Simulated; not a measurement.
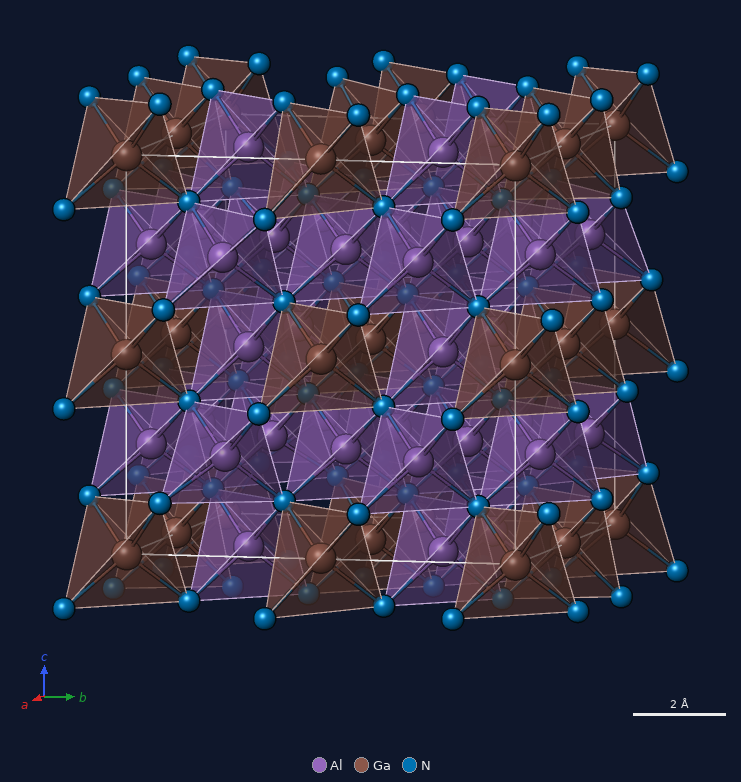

Fig. 1: The structure as given in the input (polyhedral view of the cell of the calculation, seen slightly off an axis; polyhedra are completed across the faces of the cell). An atom can appear more than once, as a periodic image.

**Single-point calculation of Al23Ga8N32 (part 1 of 3)**

Al23Ga8N32 (defect cell, 63 atoms in the cell), computed with DFT PBE, scalar-relativistic, plane waves, PAW, spin-polarised.

The structure derives from a Materials Project entry.

## Output
```
Engine: dft, aarch64-unknown-linux-gnu
Pseudopotentials: kind: paw
Pseudopotential: Al, paw, valence charge 3, recommended cutoff 420 eV (normal), Al.paw
Pseudopotential: Ga, paw, valence charge 13, recommended cutoff 420 eV (normal), Ga.paw
Pseudopotential: N, paw, valence charge 5, recommended cutoff 420 eV (normal), N.paw
Functional definition: PBE
  parameter kappa = 0.804
  parameter beta = 0.06672455060314922
  exchange = pbe_x(kappa = kappa, mu = beta*pi^2/3)
  correlation = pbe_c(beta = beta)
Crystal: 63 atoms, lattice volume = 682.141 Å³
Basis set: ecut = 420 eV, 13301 PW (Γ), exchange–correlation on 120×120×120 points (8 copies of the dense FFT grid, shifted against one another)
Bands: 231, of which v1, the nominal top of the filled ones, is band 167 counted from 1 (166 counted from 0)
Symmetry: 1 space group operations
Space group: P1 (ITA 1), of the structure as read, at distance tolerance 8.8e-5 Å
Magnetic group: BNS 1.1 (UNI 1), of the structure as read, at distance tolerance 8.8e-5 Å
k-points: 8
Non-local potential: Al, projectors of the file, l = 0: 2, l = 1: 2, l = 2: 1
Non-local potential: Ga, projectors of the file, l = 0: 2, l = 1: 2, l = 2: 3, l = 3: 1
Non-local potential: N, projectors of the file, l = 0: 2, l = 1: 2, l = 2: 1
PAW form: soft (Blöchl's): semilocal exchange-correlation on the pseudo side does not see the compensation charge
PAW one-centre angular grid: Al, 110 points (default); XC on 64 Gauss nodes
PAW one-centre angular grid: Ga, 590 points (default); XC on 64 Gauss nodes
PAW one-centre angular grid: N, 110 points (default); XC on 64 Gauss nodes
Initial density: superposition of atomic densities (chi_scale 0.1, normalization cell, long waves kept (reshape's long-wave potential 0.11 eV rms))
Starting moments: Σ|m| = 1.76 μB on 4 of 63 sites
Initial wavefunctions: pseudopotential atomic-orbital guess
Functional: x = pbe(κ = 0.804, μ = 0.2195149727645171), c = pbe(β = 0.06672455060314922)
SCF iter   1: F=—  HF=-55013.867769 eV  |F-HF|=—  |Δ(HF+E_count)|=         —  Δρ=6.61e-2 (↑6.57e-2 ↓6.61e-2)  dr2=1.26e2  dr2_m=8.13e-1  M=3.000 μB ∫|m|=3.096 μB  β_m=1.00  ethr=3.10e-3  ⟨swp⟩=5.6  Hψ=14585  notcnv=0  defer=412
preconditioner: auto → Resta (q_TF=auto, 2.421 Å⁻¹)  ε∞=3.7  [insulator: Δε(μ)=0.237 eV  Ē_g=15.830 eV  σ=0.050 eV  W_gap=1.00  n_scr=170 (ndim 8)  ℏωp=25.9 eV  f_vac=0.000  D(μ)=0.02/eV (n_scr^D=0)  ε∞_Penn≈3.7]
spin=Collinear: Resta preconditioning applied to the charge; magnetization (m = ρ↑ − ρ↓) channel mixes plain (no charge-response kernel on spin).
SCF iter   2: F=—  HF=-54986.362357 eV  |F-HF|=—  |Δ(HF+E_count)|=    2.75e1  Δρ=3.36e-2 (↑3.36e-2 ↓3.35e-2)  dr2=3.24e1  dr2_m=1.03e-2  M=3.000 μB ∫|m|=3.189 μB  β_m=1.00  ethr=3.10e-3  ⟨swp⟩=2.9  Hψ=7118  notcnv=0  defer=910
SCF iter   3: F=—  HF=-54977.953679 eV  |F-HF|=—  |Δ(HF+E_count)|=    8.41e0  Δρ=1.64e-2 (↑1.64e-2 ↓1.63e-2)  dr2=3.87e0  dr2_m=4.90e-3  M=3.000 μB ∫|m|=3.215 μB  β_m=0.30  ethr=3.10e-3  ⟨swp⟩=2.6  Hψ=7107  notcnv=0  defer=911
SCF iter   4: F=—  HF=-54977.310371 eV  |F-HF|=—  |Δ(HF+E_count)|=   6.43e-1  Δρ=3.21e-3 (↑3.21e-3 ↓3.11e-3)  dr2=1.87e-1  dr2_m=2.38e-3  M=3.000 μB ∫|m|=3.231 μB  β_m=0.30  ethr=1.16e-3  ⟨swp⟩=2.9  Hψ=5561  notcnv=0  defer=919
SCF iter   5: F=—  HF=-54977.363480 eV  |F-HF|=—  |Δ(HF+E_count)|=   5.31e-2  Δρ=2.05e-3 (↑1.96e-3 ↓2.05e-3)  dr2=4.54e-2  dr2_m=1.84e-3  M=3.000 μB ∫|m|=3.234 μB  β_m=0.30  ethr=5.62e-5  ⟨swp⟩=2.0  Hψ=3434  notcnv=0  defer=919
Mixer restart at iter 5: flushing history
spin-set hold released at iteration 5 (site moments contracting): the magnetisation degrees of freedom join the quasi-Newton model from the next iteration; the mixer history was flushed
SCF iter   6: F=—  HF=-54977.384466 eV  |F-HF|=—  |Δ(HF+E_count)|=   2.10e-2  Δρ=1.53e-3 (↑1.41e-3 ↓1.53e-3)  dr2=2.39e-2  dr2_m=1.17e-3  M=3.000 μB ∫|m|=3.238 μB  β_m=0.65  ethr=1.36e-5  ⟨swp⟩=1.9  Hψ=2939  notcnv=0  defer=919
SCF iter   7: F=—  HF=-54977.414376 eV  |F-HF|=—  |Δ(HF+E_count)|=   2.99e-2  Δρ=4.13e-4 (↑4.13e-4 ↓3.79e-4)  dr2=4.61e-3  dr2_m=2.07e-5  M=3.000 μB ∫|m|=3.252 μB  β_m=0.60  ethr=7.19e-6  ⟨swp⟩=2.0  Hψ=5219  notcnv=0  defer=919
SCF iter   8: F=—  HF=-54977.414778 eV  |F-HF|=—  |Δ(HF+E_count)|=   4.03e-4  Δρ=1.05e-4 (↑9.76e-5 ↓1.05e-4)  dr2=2.70e-4  dr2_m=5.52e-6  M=3.000 μB ∫|m|=3.255 μB  β_m=0.80  ethr=1.38e-6  ⟨swp⟩=2.0  Hψ=4880  notcnv=0  defer=919
SCF iter   9: F=—  HF=-54977.415065 eV  |F-HF|=—  |Δ(HF+E_count)|=   2.86e-4  Δρ=4.59e-5 (↑4.59e-5 ↓4.07e-5)  dr2=5.62e-5  dr2_m=3.17e-7  M=3.000 μB ∫|m|=3.256 μB  β_m=0.77  ethr=8.10e-8  ⟨swp⟩=2.0  Hψ=5424  notcnv=0  defer=919
SCF iter  10: F=—  HF=-54977.415069 eV  |F-HF|=—  |Δ(HF+E_count)|=   4.62e-6  Δρ=1.41e-5 (↑1.21e-5 ↓1.41e-5)  dr2=4.79e-6  dr2_m=1.03e-7  M=3.000 μB ∫|m|=3.256 μB  β_m=0.78  ethr=1.69e-8  ⟨swp⟩=2.0  Hψ=5850  notcnv=0  defer=919
SCF iter  11: F=—  HF=-54977.415070 eV  |F-HF|=—  |Δ(HF+E_count)|=   5.35e-7  Δρ=5.81e-6 (↑4.33e-6 ↓5.81e-6)  dr2=7.78e-7  dr2_m=1.86e-8  M=3.000 μB ∫|m|=3.256 μB  β_m=0.74  ethr=1.44e-9  ⟨swp⟩=2.0  Hψ=5389  notcnv=0  defer=919
SCF iter  12: F=—  HF=-54977.415070 eV  |F-HF|=—  |Δ(HF+E_count)|=   8.66e-8  Δρ=3.41e-6 (↑1.99e-6 ↓3.41e-6)  dr2=2.59e-7  dr2_m=8.10e-9  M=3.000 μB ∫|m|=3.256 μB  β_m=0.74  ethr=2.34e-10  ⟨swp⟩=2.0  Hψ=5385  notcnv=0  defer=919
SCF iter  13: F=—  HF=-54977.415070 eV  |F-HF|=—  |Δ(HF+E_count)|=   6.07e-8  Δρ=2.10e-6 (↑1.49e-6 ↓2.10e-6)  dr2=1.02e-7  dr2_m=2.54e-9  M=3.000 μB ∫|m|=3.256 μB  β_m=0.66  ethr=3.00e-11  ⟨swp⟩=19.7  Hψ=22419  notcnv=0
SCF iter  14: F=-54977.415070 eV  HF=-54977.415070 eV  |F-HF|=4.83e-9  |Δ(HF+E_count)|=   4.31e-9  Δρ=4.99e-7 (↑4.99e-7 ↓4.82e-7)  dr2=8.41e-9  dr2_m=2.74e-10  M=3.000 μB ∫|m|=3.256 μB  ethr=3.00e-11  ⟨swp⟩=3.0  Hψ=8829  notcnv=0
SCF 1 converged in 14 iterations: F = -54977.415070 eV  dr2 = 8.41e-9
  greatest PAW one-centre occupation: 0.996 electrons in one spin orbital (limit 2), on the Ga atom at site 29 (counted from 0), in its partial waves of l = 2
```

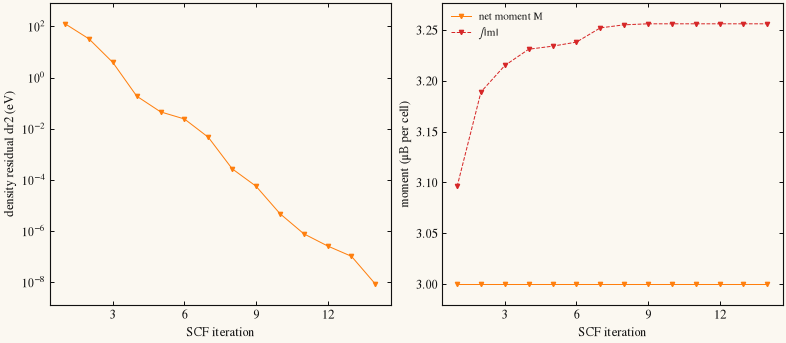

Fig. 2: Convergence of the self-consistent field: density residual dr2 and magnetic moment against the SCF iteration. The residual falls at every step. The net moment stays at 3.0 μB per cell.

```
SCF converged after 14 iterations
Magnetization: 3.0000 μB (168.0000 up, 165.0000 down)
Absolute magnetization: 3.2616 μB (∫|ρ↑−ρ↓|, with the PAW one-centre terms)
Spin contamination: 0.0156 ħ² per cell (⟨S²⟩ above its minimum at these occupations)
Per-site moments (μB) at R_I (Å): [(0.0001670108430761318, 0.780691910147907), (0.00012846476619150592, 0.7800962789975218), (0.0037114337120142996, 0.7776546615335359), (0.00012872377377518446, 0.7802001612519353), (0.003730854521641111, 0.7776787244126259), (0.001959841748075822, 0.7779483203118912), (8.621970724107277e-6, 0.7794583453301245), (8.489931499476735e-6, 0.7668314124391246), (-1.2247800596106101e-5, 0.7670815387855409), (7.416247897206552e-6, 0.7668928365713688), (1.6329041099833411e-6, 0.7669904406149382), (-0.00021336593313212043, 0.7784169834615805), (-0.00021342856905749507, 0.7783563893438005), (-0.00021308517841439387, 0.7783322860299939), (-0.00021276468565135394, 0.7783762923189116), (1.4295165322869769e-7, 0.7669104771113002), (2.1822161071471996e-6, 0.7670294061326071), (-0.00021274755693043528, 0.7783867167067731), (-0.0002124861094395308, 0.7784208060730314), (1.089894356751932e-5, 0.7667259422900023), (-1.2070020631998107e-5, 0.7670116687950683), (-0.0002126100121753461, 0.7783895554513379), (-0.00021291795556114724, 0.7783710873734675), (0.002420922609285691, 0.7866106526604759), (-0.00011424736337407713, 0.8035359004839061), (0.0024100944361561604, 0.7867068464179764), (-0.000115452693893335, 0.8035688099039348), (0.002414008710255654, 0.7865777622775562), (-0.00011477153183660378, 0.8035152354972116), (0.00242645967997196, 0.7865045462543634), (-0.00011392040499838122, 0.8034330447283132), (0.43707939647729227, 0.7667259422900023), (9.460551078286925e-5, 0.7762669686571555), (-0.0002088128682410982, 0.7762459844048399), (0.030668668166862232, 0.7777587477312892), (-0.00022630385462416217, 0.7761610525355662), (0.030628878659460776, 0.7776787244126259), (0.03525560169936078, 0.7780264341317297), (0.0033007378999732116, 0.7795204964514152), (5.998744248750644e-5, 0.7765627966374045), (0.440071467881468, 0.7670116687950683), (0.030430678149246545, 0.7776757254810521), (-0.00022170659920697644, 0.7760691851084685), (0.03065029626169674, 0.7776901939954503), (-0.00023747728161449238, 0.7760247840122452), (0.0032972265748761618, 0.7794583453301245), (0.035205488416671794, 0.7779483203118912), (5.9211251027508594e-5, 0.7762831142399247), (0.4387766456834943, 0.7669904406149382), (0.03039629677185865, 0.7776546615335359), (-0.00021309302760668511, 0.7760054913191519), (0.030559133520352912, 0.7777311872286338), (-0.00022136653728406378, 0.7760607206454618), (0.00331494503573535, 0.7796341627253449), (0.035419280962387466, 0.7780619269135862), (0.4377757005478422, 0.7668314124391246), (9.073360080272236e-5, 0.776419005565746), (-0.00022133188553330994, 0.7762255478217454), (0.03054000915316303, 0.7776573643213146), (-0.00022229619043727535, 0.7760165982179701), (0.03076755531657145, 0.7777887226317336), (0.03522348867866961, 0.7780188525855274), (0.0033041038140992902, 0.7795670455406986)]
Free energy (F): -54977.415070 eV
Harris-Foulkes:  -54977.415070 eV  (|F-HF|=4.83e-9)
Internal energy: -54977.415070 eV  (E = F + TS)
E sigma→0 (E₀):  -54977.415070 eV
Fermi energy:    7.856726 eV
--- Per-component energies (eV) ---
  E_band       = 115.965910
  E_kinetic    = 5771.381609
  E_local      = -24836.719351  (includes V_loc(G=0)·N_el)
  E_nonlocal   = 5121.387256
  E_hartree    = 10869.977982
  E_xc         = -3430.006442
  E_vxc        = -3628.515350  (∫ρ·V_xc dr)
  E_paw        = -30778.396076  (= ΣΔE_a)
  E_vpaw       = -4051.528835  (= ΣTr[D̂ρ^β])
  E_aug_tail   = 0.002644  (compensation charges beyond the density's cutoff)
  E_ewald      = -17695.042691
  E_smearing   = -0.000000  (= −TS)
  E_closure    = 0.000000  (closes the sum)
  Σ components = -54977.415070   (vs F -54977.415070, Δ=0.00e0)
--- Forces (eV/Å), atoms counted from 1 ---
  atom   1  Al     0.00470995    -0.00154911     0.00236376
  atom   2  Al     0.00661053     0.00228247    -0.00104706
  atom   3  Al     0.00516580     0.00561380     0.00002401
  atom   4  Al    -0.00296704    -0.00215911     0.00049760
  atom   5  Al    -0.00660309    -0.00396645    -0.00116708
  atom   6  Al    -0.00427159     0.00127479    -0.00073230
  atom   7  Al    -0.00630427     0.00307427    -0.00026920
  atom   8  Al     0.01390342     0.00268701     0.00220232
  atom   9  Al     0.00730965     0.00499101    -0.00094442
  atom  10  Al    -0.00524324    -0.00187524    -0.00035020
  atom  11  Al     0.00726944    -0.00897884     0.00096158
  atom  12  Al    -0.00366580     0.00417355    -0.00080123
  atom  13  Al    -0.00455098     0.00501908     0.00179295
  atom  14  Al    -0.00407271    -0.00332618    -0.00365684
  atom  15  Al    -0.00395346    -0.00237191     0.00295194
  atom  16  Al    -0.00794631    -0.00817419    -0.00148823
  atom  17  Al     0.00571019     0.00327364     0.00020626
  atom  18  Al     0.00168836     0.00353990    -0.00541630
  atom  19  Al    -0.00051413     0.00034575     0.00367432
  atom  20  Al     0.00342599    -0.00530381     0.01216694
  atom  21  Al    -0.00025197    -0.00864144     0.00083435
  atom  22  Al     0.00016789     0.00251479    -0.00317981
  atom  23  Al    -0.00163436     0.00299822     0.00513144
  atom  24  Ga    -0.00371123     0.00361601    -0.00249969
  atom  25  Ga     0.00245037     0.00573886    -0.00132069
  atom  26  Ga     0.00168050    -0.00938166     0.00543801
  atom  27  Ga     0.00297225    -0.00607986     0.00010529
  atom  28  Ga     0.00423734     0.00234307    -0.00034284
  atom  29  Ga    -0.00113789     0.00511994     0.00099870
  atom  30  Ga     0.00365188     0.00144345    -0.00805780
  atom  31  Ga    -0.00032703    -0.00627376     0.00115389
  atom  32  N      0.00089792     0.00842575    -0.00013237
  atom  33  N     -0.00660470     0.00666853    -0.00066385
  atom  34  N     -0.00553627     0.00018371     0.00215541
  atom  35  N     -0.00192135    -0.00254556    -0.00132592
  atom  36  N      0.00606284     0.00158434    -0.00005841
  atom  37  N      0.00119983     0.00364318    -0.00193006
  atom  38  N      0.00246217    -0.00323680     0.00316560
  atom  39  N      0.00478490    -0.00669582    -0.00394275
  atom  40  N     -0.00146922     0.00340774    -0.00478837
  atom  41  N     -0.00463495    -0.00104518     0.00293332
  atom  42  N     -0.00191348    -0.00096045     0.00001090
  atom  43  N     -0.00355268     0.00223062     0.00162631
  atom  44  N      0.00191437     0.00011313    -0.00019203
  atom  45  N      0.00246337    -0.00096513     0.00200388
  atom  46  N      0.00411769     0.00334588     0.00326269
  atom  47  N      0.00069690     0.00144754    -0.00902975
  atom  48  N     -0.00277247     0.00547853     0.00317787
  atom  49  N     -0.00463887     0.00506700     0.00057950
  atom  50  N     -0.00805077    -0.00294543     0.00105150
  atom  51  N     -0.00219331    -0.00198784    -0.00227213
  atom  52  N      0.00079048     0.00625332     0.00022442
  atom  53  N     -0.00265697     0.00048417    -0.00002306
  atom  54  N      0.00353683    -0.00730533     0.00370340
  atom  55  N      0.00514834    -0.00304393    -0.00526430
  atom  56  N     -0.00630918    -0.00369677    -0.00231582
  atom  57  N     -0.00358319    -0.00152225     0.00141701
  atom  58  N     -0.00117839    -0.00482506     0.00346281
  atom  59  N     -0.00639784     0.00239333    -0.00706012
  atom  60  N      0.00289882    -0.00154945    -0.00356265
  atom  61  N      0.00407912     0.00062290     0.00183421
  atom  62  N      0.00176073    -0.00218905     0.00583969
  atom  63  N      0.00680107     0.00119303    -0.00311258
  max |Σ_I F_I| component: 4.03e-6 eV/Å
--- Band table (eV; the first three rows and the last of 16) ---
```

The run behind this (63 atoms in its input) took 2.3 min on 8 threads of Arm Neoverse V2, with a peak memory of 6.1 GiB. Command: `dft run input.yaml --threads 8 --pin off --max-ram 16384MiB --backend cpu --events-out ev --progress --plain --runs-dir out`. The host was shared, and the program was a development build.
